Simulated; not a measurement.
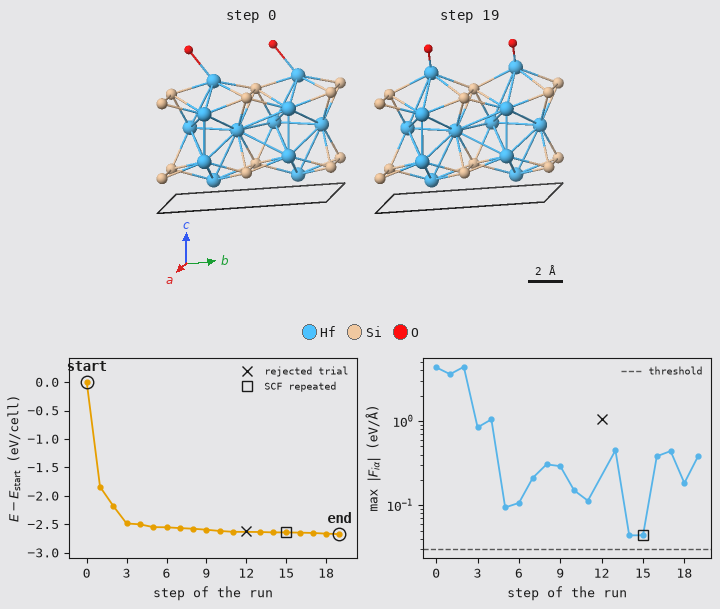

First and last geometry of a constrained relaxation of a slab of composition Hf6Si4O (cut from the I4/mcm phase), with the history of the run. Style: ball-and-stick. Shown: the 1 × 2 repeat of the cell, outlined in the plane, without the vacuum, slightly off an axis.

Case: O put at a hollow Si-Si-Hf site. The slab is the (1 1 0) face of Hf2Si with O on it. 4 atoms are held fixed.

Theory: DFT PBE, scalar-relativistic, plane waves, PAW. Set-up: plane-wave cutoff 420 eV; k-point mesh 7 × 6 × 1; occupations gaussian; smearing width 0.1 eV; no spin polarisation; dipole correction; atoms relaxed in a fixed cell; force threshold 0.03 eV/Å; at most 70 steps.

Did the run converge, and what did it change?

The run was cut off at its time limit before the relaxation converged, so the last structure is only a point on the way. The energy falls by 2.675 eV per cell of the calculation in 17 accepted moves (19 points after the start). The largest force component left free by the constraints goes from 4.4 to 0.38 eV/Å. The line search rejected the trial step at point 12 of the run, counted from 0. 1 step only repeated the SCF at the same geometry. The largest move is that of the O atom, 1.64 Å at 80° to the normal (+c side). By element the largest moves are O 1.64 Å, Hf 0.50 Å, Si 0.03 Å. The cell stays as it was. Some distances before and after: Hf–O 2.422 → 1.774 Å, Hf–Hf 3.315 → 3.818 Å, Hf–Hf 3.315 → 3.793 Å, Hf–Hf 2.988 → 3.287 Å.

Limits of the set-up: the periodic images lie only 5.2 Å apart, so the values are limited by the cell's size.

Timing: the PBE relaxation behind this (11 atoms in its input) was stopped at its time limit after 42 min of wall time on one thread of Intel Xeon 6975P-C (Granite Rapids), with a peak memory of 1.6 GiB. Command: `dft run input.yaml --threads 1 --pin off --max-ram 2560MiB --backend cpu --events-out ev --progress --plain --runs-dir out`. The host was shared, and the program was a development build.
